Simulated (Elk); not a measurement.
# Sn (Immm) in Elk: equation of state

How stiff is Sn in PBEsol, and what volume does it want? The cell is scaled to several volumes.

All numbers are computed with Elk 11.2.3 (patched build); they aren't measurements. Logs are shortened: lines on timing, memory, paths and dates and some standing lists are left out, and cuts for length are marked.

### 1 Starting point

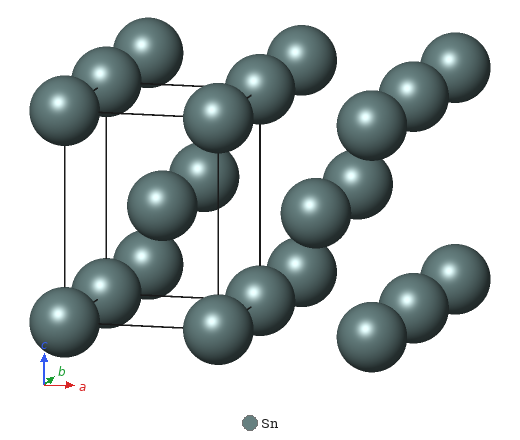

The structure, seen slightly off an axis (tin teal).

This isn't the form of Sn at room conditions, which is tetragonal (white tin).

### 2 Equation of state, PBEsol, 26.95 Å³/atom (volume scaled by 0.94)

File elk.in:

```
tasks
  0

xctype
  22

rgkmax
  10.0

gmaxvr
  20.0

lmaxapw
  10

lmaxo
  10

nrmtscf
  1.5

nxlo
  2

lorbcnd
  .true.

nempty
  8

epspot
  1e-06

epsengy
  1e-05

maxscl
  120

stype
  3

swidth
  0.001837466

tforce
  .true.

sppath
  './'

avec
  -3.19608173926 3.28680287201 4.32862053279
  3.19608173926 -3.28680287201 4.32862053279
  3.19608173926 3.28680287201 -4.32862053279

atoms
  1
  'Sn.in'
  1
  0.0000000000 0.0000000000 0.0000000000   0.000 0.000 0.000

ngridk
  11 11 11
```

File Sn.in:

```
 'Sn'                                       : spsymb
 'tin'                                      : spname
  -50.0000                                  : spzn
   216395.0922                              : spmass
  0.282843E-06    2.6000    49.2770    600    : rminsp, rmt, rmaxsp, nrmt
  17                                        : nstsp
   1   0   1   2.00000  T                   : nsp, lsp, ksp, occsp, spcore
   2   0   1   2.00000  T
   2   1   1   2.00000  T
   2   1   2   4.00000  T
   3   0   1   2.00000  T
   3   1   1   2.00000  T
   3   1   2   4.00000  T
   3   2   2   4.00000  T
   3   2   3   6.00000  T
   4   0   1   2.00000  T
   4   1   1   2.00000  F
   4   1   2   4.00000  F
   4   2   2   4.00000  F
   4   2   3   6.00000  F
   5   0   1   2.00000  F
   5   1   1   1.00000  F
   5   1   2   1.00000  F
   1                                        : apword
    0.1500   0  F                           : apwe0, apwdm, apwve
   0                                        : nlx
   5                                        : nlorb
   0   2                                    : lorbl, lorbord
    0.1500   0  F                           : lorbe0, lorbdm, lorbve
    0.1500   1  F
   1   2                                    : lorbl, lorbord
    0.1500   0  F                           : lorbe0, lorbdm, lorbve
    0.1500   1  F
   2   2                                    : lorbl, lorbord
    0.1500   0  F                           : lorbe0, lorbdm, lorbve
    0.1500   1  F
   1   2                                    : lorbl, lorbord
    0.1500   0  F                           : lorbe0, lorbdm, lorbve
   -3.1993   0  T
   2   2                                    : lorbl, lorbord
    0.1500   0  F                           : lorbe0, lorbdm, lorbve
   -0.9327   0  T
```

Potentials or basis: APW+lo converged.

Started as:

```console
$ OMP_NUM_THREADS=2 elk
```

INFO.OUT:

```text
┌─────────────────────────┐
│ Elk code version 11.2.3 │
└─────────────────────────┘

All units are atomic (Hartree, Bohr, etc.)

┌─────────────────────────────────────────────────┐
│ Ground-state run starting from atomic densities │
└─────────────────────────────────────────────────┘

Lattice vectors :
  -3.196081739       3.286802872       4.328620533
   3.196081739      -3.286802872       4.328620533
   3.196081739       3.286802872      -4.328620533

Reciprocal lattice vectors :
  0.6156633635E-17  0.9558202229      0.7257722477
  0.9829512853     -0.6754693108E-17  0.7257722477
  0.9829512853      0.9558202229     -0.2244231205E-16

Unit cell volume      :    181.8867413
Brillouin zone volume :    1.363761931

Muffin-tin inner radius fraction :   0.1000000000E-01

Nuclei treated as point charges

Species : 1 (Sn)
 parameters loaded from : Sn.in
 name : tin
 nuclear charge    :   -50.00000000
 electronic charge :    50.00000000
 atomic mass :    216395.0922
 muffin-tin radius :    2.600000000
 number of radial points in muffin-tin :    897
 inner part over the whole radius :   0.9999503718E-02
 number on inner part of muffin-tin    :    646
 approximate nuclear radius :   0.8828114845E-04
 number of mesh points to nuclear radius :    336
 atomic positions (lattice), magnetic fields (Cartesian) :
  1 :   0.00000000  0.00000000  0.00000000    0.00000000  0.00000000  0.00000000

Total number of atoms per unit cell :    1
Total muffin-tin volume :    73.62217664
 ratio of muffin-tin to unit cell volume :   0.4047693423

Spin treatment :
 spin-unpolarised

Number of Bravais lattice symmetries :    8
Number of crystal symmetries         :    8
Crystal has inversion symmetry
Real symmetric eigensolver will be used

k-point grid :     11    11    11
k-point offset :    0.000000000       0.000000000       0.000000000
k-point set is reduced with full crystal symmetry group
Total number of k-points :      216

Muffin-tin radius times maximum |G+k| :    10.00000000
 using average radius
Maximum |G+k| for APW functions       :    3.846153846
Maximum (1/2)|G+k|²                   :    7.396449704
Maximum |G| for potential and density :    20.00000000
Constant for pseudocharge density :   13
 order of it for each species :   20
 order of it for pair densities of each species (exact exchange by exxq0 0: 24) :   19
Radial integration step length :    1

G-vector grid sizes :     42    42    42
Number of G-vectors :    24535

Maximum angular momentum used for
 APW functions            :   10
 outer part of muffin-tin :   10
 inner part of muffin-tin :    2

Total nuclear charge    :   -50.00000000
Total core charge       :    30.00000000
Total valence charge    :    20.00000000
Total excess charge     :    0.000000000
Total electronic charge :    50.00000000

Effective Wigner radius, rₛ :   0.9540712510

Number of empty states         :      8
Total number of valence states :     19
Total number of core states    :     30

Conduction state local-orbitals added automatically
Third-order local-orbitals added for an l without core states : F
Total number of local-orbitals :    154

Exchange-correlation functional :     22     0     0
 PBEsol, Phys. Rev. Lett. 100, 136406 (2008)
 gradient requirement :    1
 generalised gradient approximation (GGA)

Smearing type :    3
[... 16 lines left out ...]

Energies :
 Fermi                       :     0.13706540439832
 sum of occupied eigenvalues :     -3732.9158837949
 electron kinetic            :      6500.4112178030
 core electron kinetic       :      6264.0886871676
 Coulomb                     :     -12514.503197625
 Coulomb potential           :     -10016.648336974
 nuclear-nuclear             :     -637.14449284181
 electron-nuclear            :     -13750.738812659
 Madelung                    :     -7506.1790291384
 xc potential                :     -216.67876462399
 exchange                    :     -159.47261843218
 correlation                 :     -3.0512107749217
 electron entropic           :    -0.15445631373100E-03
 total energy                :     -6176.6159634858

Density of states at Fermi energy :    13.78949461
 (states/Hartree/unit cell)

Estimated indirect band gap :   0.3099704523E-02
 from k-point 80 to k-point 162
Estimated direct band gap   :   0.2328481500E-01
 at k-point 147

Charges :
 core                        :    30.00000000
 valence                     :    20.00000000
 interstitial                :    1.973944325
 muffin-tins (core leakage)
  species : 1 (Sn)
   atom 1                    :    48.02605568     (  0.6749603601E-04)
 total in muffin-tins        :    48.02605568
 total calculated charge     :    49.99993252
 total charge                :    50.00000000
 error                       :   0.6747644173E-04

┌─────────────────┐
│ Loop number : 2 │
└─────────────────┘

Energies :
 Fermi                       :     0.13808500256450
 sum of occupied eigenvalues :     -3732.8871268451
 electron kinetic            :      6500.3814386260
 core electron kinetic       :      6264.0595717011
 Coulomb                     :     -12514.523646328
 Coulomb potential           :     -10016.639560906
 nuclear-nuclear             :     -637.14449284181
 electron-nuclear            :     -13750.787191831
 Madelung                    :     -7506.2038658752
 xc potential                :     -216.62900456501
 exchange                    :     -159.47367266401
 correlation                 :     -3.0512215442834
 electron entropic           :    -0.15429298375865E-03
 total energy                :     -6176.6672562035

Density of states at Fermi energy :    13.77247901
 (states/Hartree/unit cell)

Estimated indirect band gap :   0.3098357541E-02
 from k-point 80 to k-point 162
Estimated direct band gap   :   0.2328975055E-01
 at k-point 147

Charges :
 core                        :    30.00000000
 valence                     :    20.00000000
 interstitial                :    1.973562281
 muffin-tins (core leakage)
  species : 1 (Sn)
   atom 1                    :    48.02643772     (  0.6746361172E-04)
 total in muffin-tins        :    48.02643772
 total calculated charge     :    49.99993256
 total charge                :    50.00000000
 error                       :   0.6744472273E-04

RMS change in Kohn-Sham potential (target) :   0.5651691091E-01 (  0.1000000000E-05)
Absolute change in total energy (target)   :   0.5129271774E-01 (  0.1000000000E-04)

[... 12 loops left out; their totals and residuals stand in TOTENERGY.OUT and RMSDVS.OUT ...]

┌──────────────────┐
│ Loop number : 15 │
└──────────────────┘

Energies :
 Fermi                       :     0.25709675530790
 sum of occupied eigenvalues :     -3728.1166389061
 electron kinetic            :      6501.6405054023
 core electron kinetic       :      6264.2768693793
 Coulomb                     :     -12515.413808435
 Coulomb potential           :     -10016.009041331
 nuclear-nuclear             :     -637.14449284181
 electron-nuclear            :     -13753.065006997
 Madelung                    :     -7507.4092877693
 xc potential                :     -213.74810297725
 exchange                    :     -159.52490041831
 correlation                 :     -3.0516953897832
 electron entropic           :    -0.14298208627360E-03
 total energy                :     -6176.3500418228

Density of states at Fermi energy :    12.61783875
 (states/Hartree/unit cell)

Estimated indirect band gap :   0.3119241318E-02
 from k-point 80 to k-point 112
Estimated direct band gap   :   0.2358669422E-01
 at k-point 147

Charges :
 core                        :    30.00000000
 valence                     :    20.00000000
 interstitial                :    1.946198432
 muffin-tins (core leakage)
  species : 1 (Sn)
   atom 1                    :    48.05380157     (  0.6546884115E-04)
 total in muffin-tins        :    48.05380157
 total calculated charge     :    49.99993448
 total charge                :    50.00000000
 error                       :   0.6551528014E-04

RMS change in Kohn-Sham potential (target) :   0.4353541265E-08 (  0.1000000000E-05)
Absolute change in total energy (target)   :   0.7395114153E-05 (  0.1000000000E-04)

Convergence targets achieved

┌──────────────────┐
│ Loop number : 16 │
└──────────────────┘

Energies :
 Fermi                       :     0.25709675602299
 sum of occupied eigenvalues :     -3728.1166389137
 electron kinetic            :      6501.6405053978
 core electron kinetic       :      6264.2768694015
 Coulomb                     :     -12515.413808439
 Coulomb potential           :     -10016.009041313
 nuclear-nuclear             :     -637.14449284181
 electron-nuclear            :     -13753.065007012
 Madelung                    :     -7507.4092877830
 xc potential                :     -213.74810299880
 exchange                    :     -159.52490041870
 correlation                 :     -3.0516953897497
 electron entropic           :    -0.14298208494578E-03
 total energy                :     -6176.3500418320

Density of states at Fermi energy :    12.61783861
 (states/Hartree/unit cell)

Estimated indirect band gap :   0.3119241250E-02
 from k-point 80 to k-point 112
Estimated direct band gap   :   0.2358669404E-01
 at k-point 147

Charges :
 core                        :    30.00000000
 valence                     :    20.00000000
 interstitial                :    1.946198429
 muffin-tins (core leakage)
  species : 1 (Sn)
   atom 1                    :    48.05380157     (  0.6546884067E-04)
 total in muffin-tins        :    48.05380157
 total calculated charge     :    49.99993448
 total charge                :    50.00000000
 error                       :   0.6551527963E-04

┌──────────────────────────────┐
│ Self-consistent loop stopped │
└──────────────────────────────┘

Wrote STATE.OUT

Warning : forces can be off the total's slope at a low rgkmax or by a GGA

Forces :
 species :    1 (Sn)
  atom :    1
   Hellmann-Feynman          :     0.00000000    0.00000000    0.00000000
   IBS                       :     0.00000000    0.00000000    0.00000000
   total force               :     0.00000000    0.00000000    0.00000000
   total magnitude           :     0.00000000
```

It took 66 s on 2 threads of Arm Neoverse V2, shared host; peak memory 0.16 GiB.

Results:

| Item | Value |
| --- | --- |
| Free energy | -168067.0466 eV |
| Band gap on the k mesh | none (metal or under the smearing width) |
| Density of states at the Fermi level | 0.46 states/eV per cell |

### 3 Equation of state, PBEsol, 27.53 Å³/atom (volume scaled by 0.96)

Changes to elk.in since step 2:

```diff
@@ -52,5 +52,5 @@
 avec
-  -3.19608173926 3.28680287201 4.32862053279
-  3.19608173926 -3.28680287201 4.32862053279
-  3.19608173926 3.28680287201 -4.32862053279
+  -3.21859009857 3.30995013374 4.35910478035
+  3.21859009857 -3.30995013374 4.35910478035
+  3.21859009857 3.30995013374 -4.35910478035
```

Sn.in is that of step 2.

Potentials or basis: APW+lo converged.

Started as:

```console
$ OMP_NUM_THREADS=2 elk
```

It took 67 s on 2 threads of Arm Neoverse V2, shared host; peak memory 0.16 GiB.

The run converged. Its results:

```
Free energy                          : -168067.0418 eV
Band gap on the k mesh               : none (metal or under the smearing width)
Density of states at the Fermi level : 0.44 states/eV per cell
```

### 4 Equation of state, PBEsol, 28.10 Å³/atom (volume scaled by 0.98)

Changes to elk.in since step 3:

```diff
@@ -52,5 +52,5 @@
 avec
-  -3.21859009857 3.30995013374 4.35910478035
-  3.21859009857 -3.30995013374 4.35910478035
-  3.21859009857 3.30995013374 -4.35910478035
+  -3.24078797323 3.33277809732 4.38916852208
+  3.24078797323 -3.33277809732 4.38916852208
+  3.24078797323 3.33277809732 -4.38916852208
```

Sn.in is that of step 3.

Started as:

```console
$ OMP_NUM_THREADS=2 elk
```

It took 69 s on 2 threads of Arm Neoverse V2, shared host; peak memory 0.16 GiB.

It converged, with:

```yaml
Free_energy: -168067.0335 eV
Band_gap_on_the_k_mesh: none (metal or under the smearing width)
Density_of_states_at_the_Fermi_level: 0.43 states/eV per cell
```

(Continued in part 2 of 2.)
